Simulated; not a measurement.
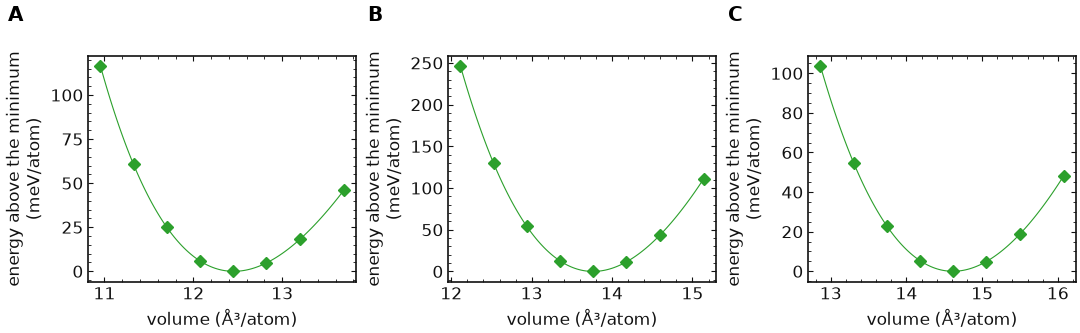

Each panel shows the energy above the minimum against volume for one of these solids: CoGe, P2_13 (No. 198); Ru, P6_3/mmc (No. 194); TiSi, Cmmm (No. 65).

Computed with an electronic-structure code: third-order Birch-Murnaghan fit to density functional energies at scaled volumes of the given relaxed cell, shape and atoms relaxed at each volume (as far as symmetry leaves them free); energies count from the fitted minimum; plane waves with PAW datasets, Γ-centred k mesh. Level: PBE, no spin polarisation.

> Which panel belongs to which solid?

A is CoGe (energy above the minimum from −0.1 meV/atom to 116.3 meV/atom, V0 12.45 Å³/atom, B0 151 GPa); B is Ru (energy above the minimum from 0.0 meV/atom to 246.3 meV/atom, V0 13.76 Å³/atom, B0 311 GPa); C is TiSi (energy above the minimum from −0.1 meV/atom to 103.7 meV/atom, V0 14.61 Å³/atom, B0 126 GPa).

For CoGe, limits of the calculation: no spin polarisation, a magnetic state may lie lower.

For TiSi, limits of the calculation: structure snapped to symmetry.

Cost: 24 of the runs behind this (inputs of 2 to 8 atoms) needed 4.9 s to 8.4 min of wall time each (median 36 s), on 1 to 4 threads of various AMD EPYC, Arm Neoverse and Intel Xeon processors. The hosts were shared with other jobs. The program was a development build.
